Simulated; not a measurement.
**Ir: single-point calculation**

Ir (Pmma, 2 atoms in the cell), computed with DFT PBEsol, scalar-relativistic, plane waves, PAW, no spin polarisation.

The structure derives from a Materials Project entry. It belongs to a series of runs on one base structure; here: no spin polarisation. Figures and captions count atoms from 1; the log counts them from 0 in places.

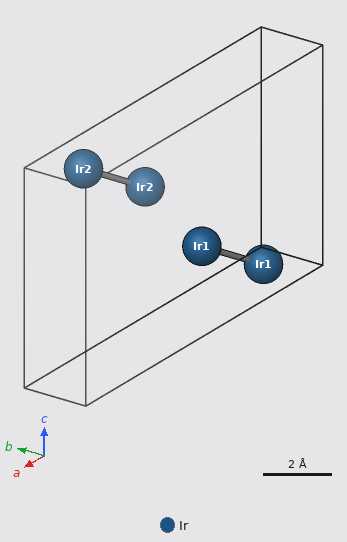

The structure (ball-and-stick view of the cell of the calculation, seen at an oblique angle; atoms are numbered from 1 in the order of the input). An atom can appear more than once, as a periodic image. Near neighbours in the periodic cell (some may lie outside the picture): Ir has 2 Ir at 2.23 Å.

Input file
```yaml
crystal:
  lattice:
    - [12.23845525, 0.0, 0.0]
    - [0.0, 2.23343126, 0.0]
    - [0.0, 0.0, 7.1930008]
  atoms:
    - { symbol: Ir, position: [0.25, 0.0, 0.1639884] }
    - { symbol: Ir, position: [0.75, 0.0, 0.8360116] }
basis:
  ecutwfc: 420
kpoints:
  mp_grid: { grid: [4, 18, 6] }
hamiltonian:
  xc: pbesol
scf:
  occupations: { method: gaussian, width: 0.1 }
  lower_state_search: "off"
output:
  forces: true
  stress: true
  eigenvalues: true
  write_density: true
  write_potential: true
  elf: true
  volumetric_format: npy
```

Launch command:
```bash
dft run input.yaml --threads 1 --pin off --max-ram 2560MiB --backend cpu --events-out ev --progress --plain --runs-dir out
```

Log
```
Engine: dft, x86_64-unknown-linux-gnu
Pseudopotentials: kind: paw
Pseudopotential: Ir, paw, valence charge 17, recommended cutoff 420 eV (normal), Ir.paw
Functional definition: PBEsol
  exchange = pbesol_x
  correlation = pbesol_c
Crystal: 2 atoms, lattice volume = 196.612 Å³
Basis set: ecut = 420 eV, 3859 PW (Γ), exchange–correlation on 180×30×100 points (8 copies of the dense FFT grid, shifted against one another)
Bands: 21, of which v1, the nominal top of the filled ones, is band 17 counted from 1 (16 counted from 0)
Symmetry: 8 space group operations
Space group: Pmma (ITA 51), of the structure as read, at distance tolerance 5.8e-5 Å
k-points: 120 of 432
Non-local potential: Ir, projectors of the file, l = 0: 3, l = 1: 2, l = 2: 2, l = 3: 1
PAW form: soft (Blöchl's): semilocal exchange-correlation on the pseudo side does not see the compensation charge
PAW frozen core: Ir, regenerated for the run's functional, and the local potential with it (the file was generated under x = pbe(κ = 0.804, μ = 0.2195149727645171), c = pbe(β = 0.06672455060314922))
PAW one-centre angular grid: Ir, 590 points (default); XC on 64 Gauss nodes
Initial density: superposition of atomic densities (neutral atoms: chi_scale 0, normalization atom), corrected by the library's trained network
Initial wavefunctions: pseudopotential atomic-orbital guess
Functional: x = pbesol(κ = 0.804, μ = 0.12345679012345678), c = pbesol(β = 0.046)
SCF iter   1: F=—  HF=-23589.327525 eV  |F-HF|=—  |Δ(HF+E_count)|=         —  Δρ=1.13e-2  dr2=1.26e-1  ethr=1.77e-3  ⟨swp⟩=5.8  Hψ=11678  notcnv=0
preconditioner: auto → LDOS  [insulator: Δε(μ)=0.174 eV  Ē_g=4.966 eV  σ=0.100 eV  W_gap=0.71  n_scr=30 (ndim 8)  ℏωp=11.2 eV  f_vac=0.620  D(μ)=5.83/eV (n_scr^D=36)  ε∞_Penn≈6.1  β→1.0]
SCF iter   2: F=—  HF=-23589.320548 eV  |F-HF|=—  |Δ(HF+E_count)|=   6.98e-3  Δρ=3.25e-3  dr2=1.25e-2  ethr=3.69e-4  ⟨swp⟩=3.5  Hψ=5765  notcnv=0  defer=41
SCF iter   3: F=—  HF=-23589.316863 eV  |F-HF|=—  |Δ(HF+E_count)|=   3.69e-3  Δρ=1.40e-3  dr2=1.78e-3  ethr=3.67e-5  ⟨swp⟩=2.0  Hψ=4399  notcnv=0  defer=41
SCF iter   4: F=—  HF=-23589.316144 eV  |F-HF|=—  |Δ(HF+E_count)|=   7.19e-4  Δρ=3.35e-4  dr2=1.17e-4  ethr=5.23e-6  ⟨swp⟩=2.1  Hψ=4469  notcnv=0  defer=41
SCF iter   5: F=—  HF=-23589.316105 eV  |F-HF|=—  |Δ(HF+E_count)|=   3.83e-5  Δρ=5.00e-5  dr2=3.64e-6  ethr=3.44e-7  ⟨swp⟩=2.5  Hψ=4275  notcnv=0  defer=41
SCF iter   6: F=—  HF=-23589.316096 eV  |F-HF|=—  |Δ(HF+E_count)|=   9.49e-6  Δρ=1.01e-5  dr2=2.87e-7  ethr=1.07e-8  ⟨swp⟩=2.8  Hψ=4601  notcnv=0  defer=41
SCF iter   7: F=-23589.316096 eV  HF=-23589.316096 eV  |F-HF|=2.28e-9  |Δ(HF+E_count)|=   7.72e-8  Δρ=3.75e-6  dr2=3.86e-8  ethr=2.94e-10  ⟨swp⟩=12.1  Hψ=18080  notcnv=0
SCF 1 converged in 7 iterations: F = -23589.316096 eV  dr2 = 3.86e-8
  greatest PAW one-centre occupation: 1.000 electrons in one spin orbital (limit 2), on the Ir atom at site 1 (counted from 0), in its partial waves of l = 1
```

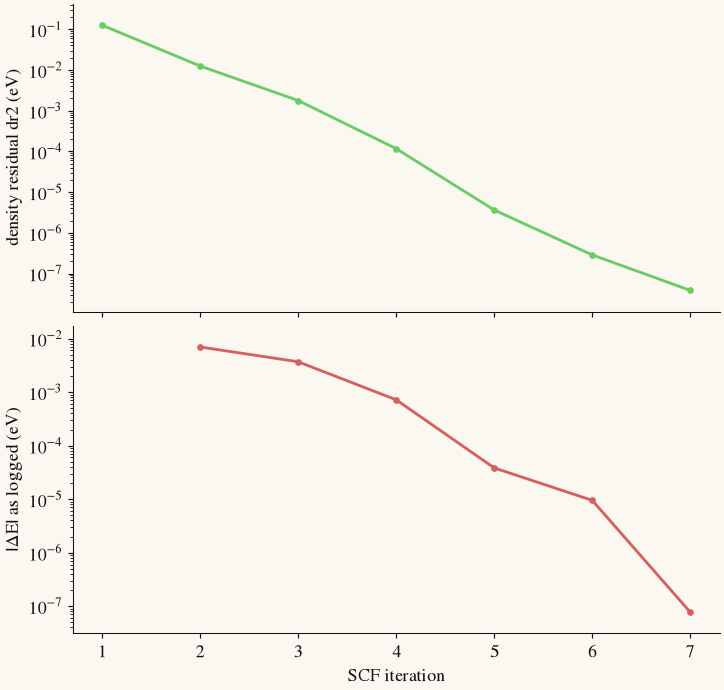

Convergence of the self-consistent field: density residual dr2 and size of the energy change against the SCF iteration. The residual falls at every step.

```
WARN: The output density's exchange-correlation potential varies sharply where the density is thin. Do not read a vacuum level from v_tot or v_xc, or from such a field of the output density. On a cell that repeats whose density bears no net charge and no dipole along the vacuum's axis use v_es (v_loc + v_h of the components); under efield.dipole_correction with no amplitude use v_es + v_field, which holds any external_charges[].barrier, or the levels of the report's work_function block, which leave it out; under a non-zero efield.amplitude the vacuum is tilted and has no level; on a cell that repeats and bears such a dipole with no correction it is tilted too, and efield.dipole_correction with no amplitude gives each side of its ramp a level where efield: is served; in a cell that repeats whose density bears a net charge (total_charge, or a fill off its count) it is curved and has none; of a slab under crystal.periodic whose density bears no net charge use v_es, which has a level on each side, short of where the two are joined; of another it falls or rises all the way out and has none; of a slab beside external_charges read slab_vacuum_level instead, which it has where they leave it neutral. The grid or the basis barely resolves most such structure, and the values can differ between equally converged runs; as a rule a tighter scf.convergence.dr2_threshold does not remove it. Where the density itself ripples (under the LDA too) a higher basis.ecutwfc lessens it. The files hold the spikes' plane waves up to the density's cutoff. Files: v_tot_of_output_density and the like, and their columns of v_z.tsv (output.write_potential); v_xc_of_output_density and the like, and their columns of v_comp_z.tsv (output.write_potential_components). Measured: with its Gaussian average of σ = 0.25 Å subtracted twice, the exchange-correlation potential is over 0.1 eV at 10890 of the grid points where the equally averaged density (valence and model cores) is under 1e-3 e/Å³, and 1.19 eV at the most among them, at an averaged density of 9.2e-5 e/Å³. The input density's (outcome.potential() and, of a run that writes arrays, v_tot and v_xc) is over 0.1 eV, so measured, at 10886 points of its own thin density, 1.20 eV at the most. See output.write_potential in the manual, Limitations
SCF converged after 7 iterations
Free energy (F): -23589.316096 eV
Harris-Foulkes:  -23589.316096 eV  (|F-HF|=2.28e-9)
Internal energy: -23589.280903 eV  (E = F + TS)
E sigma→0 (E₀):  -23589.298500 eV
Entropy (-TS):   -0.035193 eV (-17.596 meV/atom)
Fermi energy:    -1.482693 eV
--- Per-component energies (eV) ---
  E_band       = -1036.994265
  E_kinetic    = 1239.625342
  E_local      = -8637.098248  (includes V_loc(G=0)·N_el)
  E_nonlocal   = 160.764389
  E_hartree    = 3629.513173
  E_xc         = -523.364986
  E_vxc        = -586.376751  (∫ρ·V_xc dr)
  E_paw        = -18180.072867  (= ΣΔE_a)
  E_vpaw       = -472.952623  (= ΣTr[D̂ρ^β])
  E_aug_tail   = 0.000123  (compensation charges beyond the density's cutoff)
  E_ewald      = -1279.178398
  E_core_change = 0.530570  (= ΣΔE_core)
  E_smearing   = -0.035193  (= −TS)
  E_closure    = 0.000000  (closes the sum)
  Σ components = -23589.316096   (vs F -23589.316096, Δ=0.00e0)
--- Forces (eV/Å), atoms counted from 1 ---
  atom   1  Ir     0.00000000     0.00000000    -0.00071276
  atom   2  Ir     0.00000000     0.00000000     0.00071276
  max |Σ_I F_I| component: 0.00e0 eV/Å
--- Stress (GPa, compression-positive) ---
       -0.013421       0.000000       0.000000
        0.000000       2.013598       0.000000
        0.000000       0.000000      -0.008431
  P = ⅓ Tr σ = 0.6639 GPa (6.639 kbar)
--- Band table (eV; the first three rows and the last of 120) ---
  k-point 0: bands = ["-93.1618", "-93.1618", "-49.7351", "-49.7351", "-49.7351", "-49.7351", "-49.2942", "-49.2942", "-8.9809", "-8.9805", "-3.6697", "-3.6131", "-3.1073", "-3.1038", "-3.1023", "-3.0982", "1.0096", "1.0097", "1.0097", "1.0097", "1.2404"]
  k-point 1: bands = ["-93.1618", "-93.1618", "-49.7351", "-49.7351", "-49.7351", "-49.7351", "-49.2942", "-49.2942", "-8.9809", "-8.9805", "-3.6631", "-3.6098", "-3.1060", "-3.1040", "-3.1008", "-3.0992", "1.0096", "1.0097", "1.0097", "1.0097", "1.2729"]
  k-point 2: bands = ["-93.1618", "-93.1618", "-49.7351", "-49.7351", "-49.7351", "-49.7351", "-49.2942", "-49.2942", "-8.9808", "-8.9804", "-3.6494", "-3.6037", "-3.1041", "-3.1033", "-3.1013", "-3.0978", "1.0096", "1.0097", "1.0097", "1.0097", "1.3488"]
  k-point 119: bands = ["-92.8962", "-92.8962", "-51.8474", "-51.8474", "-49.4284", "-49.4284", "-49.4283", "-49.4283", "-6.1734", "-6.1734", "-6.1730", "-6.1730", "-1.3819", "-1.3819", "-1.3803", "-1.3803", "-0.3027", "-0.3027", "4.4549", "4.4549", "8.8861"]
```

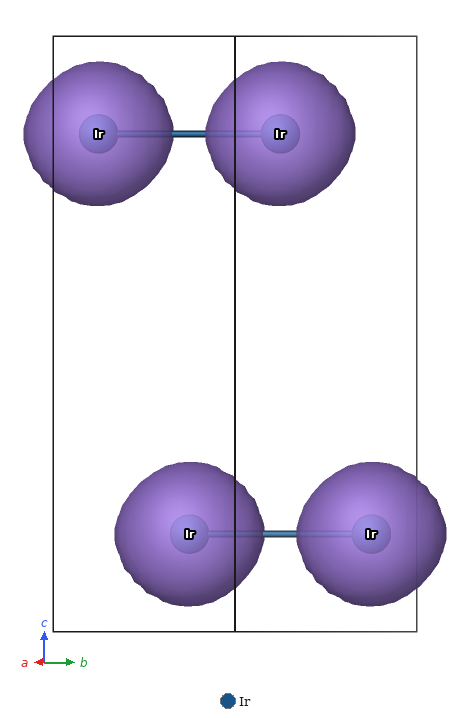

Isosurface of the valence charge density (pseudo) at 1.5 e/Å³ (purple), seen along [110]. Sticks mark near contacts. The outline is the cell set on symmetry axes. At this value the density breaks into separate islands; it holds about 65 % of the electrons treated as valence (semicore included). It is pinched off along the Ir–Ir (2.23 Å) contacts. On the grid the lowest density along these lines, outside the cores, is 1.1 e/Å³ (Ir–Ir, 2.23 Å). The plotted fields are those of the smooth pseudo-waves, so they aren't physical inside the PAW spheres.

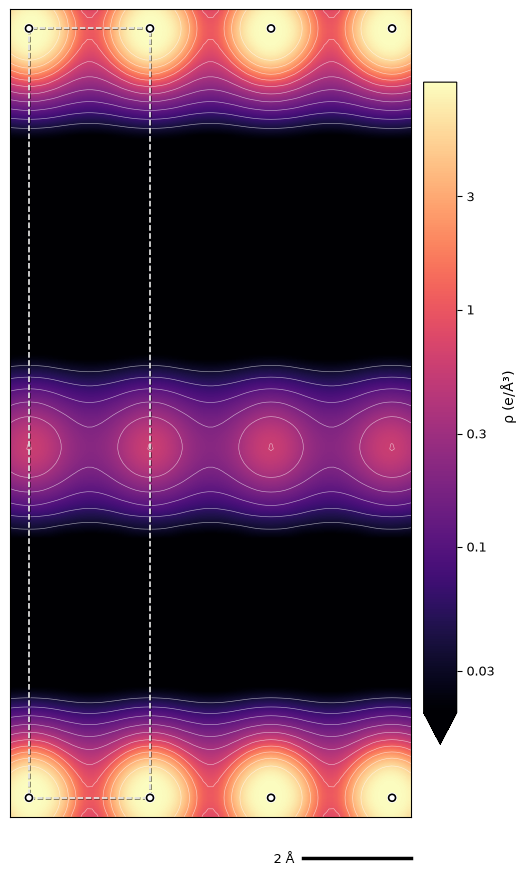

Valence charge density (pseudo) on the (101) plane of the conventional cell. Circles mark the nuclei in the plane (Ir). Atoms in the plane: Ir. Ir–Ir (2.23 Å): ρ is about 1.1 e/Å³ halfway. The density dies away to nearly zero in the voids.

Results in brief

```tsv
quantity	value
outcome	converged
space group (tolerance 0.01 Å)	Pmma (51)
electrons treated	34
free energy	−23589.3161 eV
Fermi energy	−1.483 eV
gap on the k-point mesh	none (metallic)
pressure	0.66 GPa
largest force (length of the vector)	0.001 eV/Å
hardware	1 thread of Intel Xeon @ 2.50GHz (Skylake/Cascade Lake), 189 GiB of memory available, shared host
wall time	75 s
peak memory	0.65 GiB
```

Notes

Warnings of the run: the exchange-correlation potential is rough where the density is thin. Spin–orbit coupling is left out, which matters for Ir.
